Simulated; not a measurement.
# In₅AgS₈: what the fields show

In₅AgS₈, 56 atoms, a = 10.88 Å, b = 10.88 Å, c = 10.88 Å, α = 90.00°, β = 90.00°, γ = 90.00°.

Space group F-43m; a structure from a database of computed crystals, not necessarily the ambient phase; started from the database structure prototype, which need not be the ambient phase.

All numbers below come from an electronic-structure code, DFT, r2SCAN, plane waves, PAW.

Core electrons are frozen (PAW), and the valence fields are smoothed inside the atomic spheres.

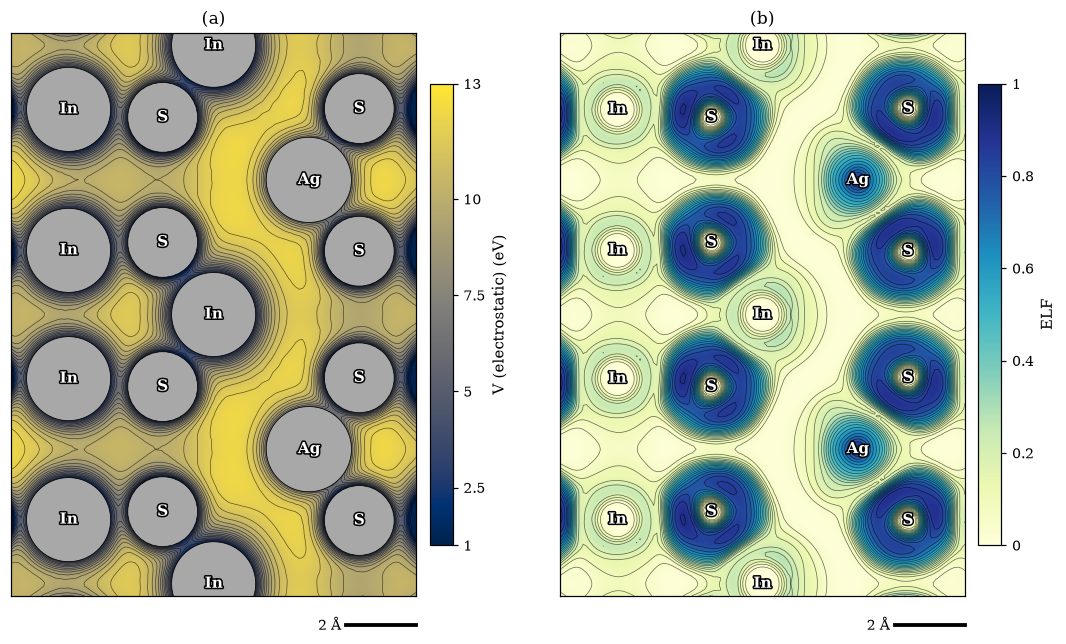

Figure 1. (a) electrostatic potential energy of an electron; (b) ELF on the (110) plane of the conventional cell. Grey discs cover the atomic cores in the potential map.

Q: Interpret the plot.

A: The plane passes through In, Ag and S nuclei. Ag–S (2.50 Å): the ELF peaks at about 0.90 in the valence shell of S, 0.8 Å from its nucleus, and drops to about 0.15 between the two atoms. In–S (2.52 Å): the ELF peaks at about 0.85 in the valence shell of S, 0.8 Å from its nucleus, and is about 0.45 at the midpoint. In–S (2.70 Å): the ELF peaks at about 0.90 in the valence shell of S, 0.8 Å from its nucleus, and drops to about 0.15 between the two atoms. The features right at Ag lie inside the PAW spheres, where the map follows smoothed inner orbitals and isn't to be read closely. Outside the cores the potential energy rises away from the atoms and is highest about 2.3 Å from the nearest atoms; its zero is arbitrary.

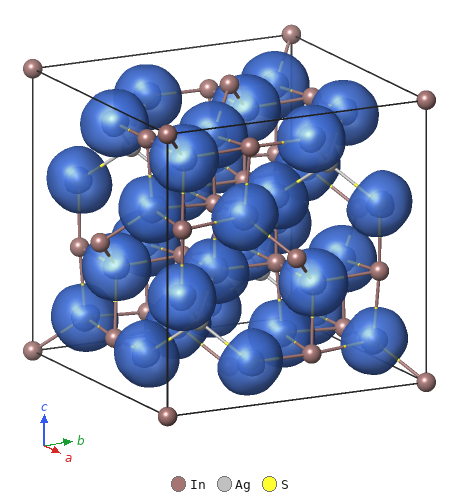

Figure 2. Isosurface of the ELF at 0.65 (blue), seen at an oblique angle. Core shells and regions of very low density are left out. Sticks mark near contacts.

Q: Identify the bonds, lone pairs and shells in this picture.

A: The ELF exceeds this value in 32 regions wrapped around S (the valence shell of each), counted in one cell of 56 atoms. Any copies at cell faces, edges or corners count once.

Q: Does the calculation give a band gap?

A: It is gapped, with a Kohn–Sham gap of 0.46 eV on the k-point mesh (the band edges may lie off the mesh, which would make the gap smaller).

Time and hardware: the r2SCAN relaxation behind this (14 atoms in its input) needed 28 s of wall time on one NVIDIA H100 GPU, with 2 threads of AMD EPYC 7R13 (Zen 3). The host was shared, so the time is rough. The program was a development build.
